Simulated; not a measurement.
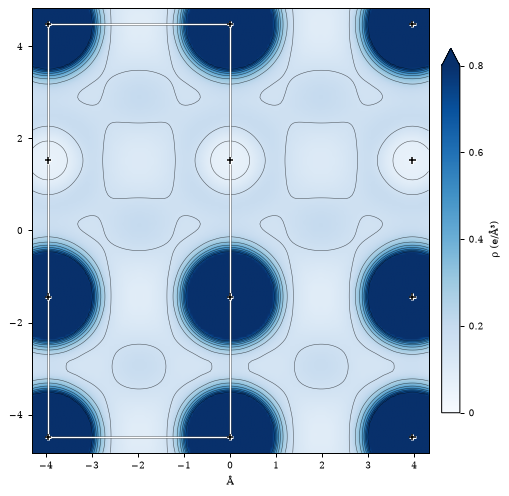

The valence electron density on a plane through atoms (crosses mark nuclei in the plane).

All numbers below come from an electronic-structure code, DFT PBE, scalar-relativistic, plane waves, PAW.

Candidates:
A. MnPt, a = 2.86 Å, b = 2.86 Å, c = 25.69 Å, α = 90.00°, β = 90.00°, γ = 120.00°. Space group R-3m; started from the CuPt (L1_1) prototype, which need not be the ambient phase; spin-polarised.
B. AlAg5, a = 2.95 Å, b = 3.96 Å, c = 8.96 Å, α = 90.00°, β = 90.00°, γ = 90.00°. Space group Pmmm.
C. InAs (interface cell), a = 4.37 Å, b = 4.37 Å, c = 42.94 Å, α = 90.00°, β = 90.00°, γ = 120.00°. 

Q: Which candidate gave the map?

A: Candidate B: AlAg5 on the (100) plane of the conventional cell, which holds Ag and Al.

Run times: 3 timed runs behind this (inputs of 4 to 24 atoms) needed 28 s to 11 min of wall time each, on 1 to 2 threads of various AMD EPYC and Intel Xeon processors. The hosts were shared, so the times are rough. The program was a development build.
